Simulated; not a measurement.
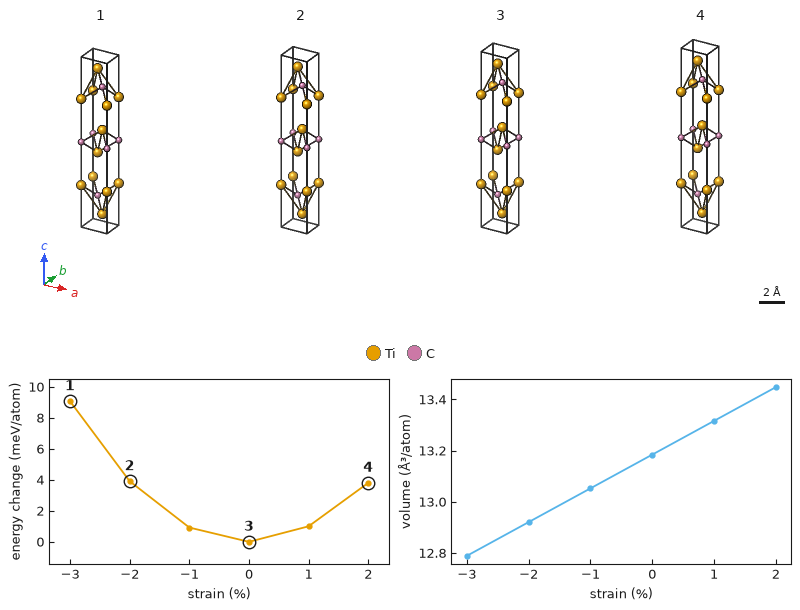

Members of a series of calculations on solid Ti2C (set up in R-3m), marked on the first curve. The picture is a ball-and-stick view of the cell of the calculation, seen slightly off an axis.

Method: DFT r2SCAN, scalar-relativistic, plane waves, PAW. Set-up: plane-wave cutoff 500 eV; k-point mesh 12 × 12 × 4; occupations gaussian; smearing width 0.1 eV; no spin polarisation.

Which kind of strain is it, and how does the structure respond?

Answer. Strain along c alone, the other axes held, atoms relaxed. 1 (strain −3.0 %): energy change 9.1 meV/atom, volume 12.79 Å³ per atom. 2 (strain −2.0 %): energy change 3.9 meV/atom, volume 12.92 Å³ per atom. 3 (strain 0.0 %): energy change 0.0 meV/atom, volume 13.18 Å³ per atom. 4 (strain 2.0 %): energy change 3.8 meV/atom, volume 13.45 Å³ per atom. The rest compares 1 with 4. The drawn cell changes as follows: a = b unchanged at 3.078 Å, c 14.029 → 14.752 Å (+5.2 %); the volume changes by +5.2 %. Some distances before and after: Ti–Ti 2.864 → 2.895 Å, C–Ti 2.102 → 2.113 Å.

Limits of the set-up: without a dispersion correction the spacing of layers or molecules that only dispersion holds together is unreliable.

Wall time of the runs with 9 atoms in the input, where recorded: r2SCAN single point, 83 s; r2SCAN relaxation (5 runs), 4.5 to 5.1 min each. They ran on one thread of Intel Xeon at 2.5 GHz (Skylake/Cascade Lake). The times give a sense of scale, and aren't a controlled comparison. The hosts were shared with other jobs. The program was a development build.
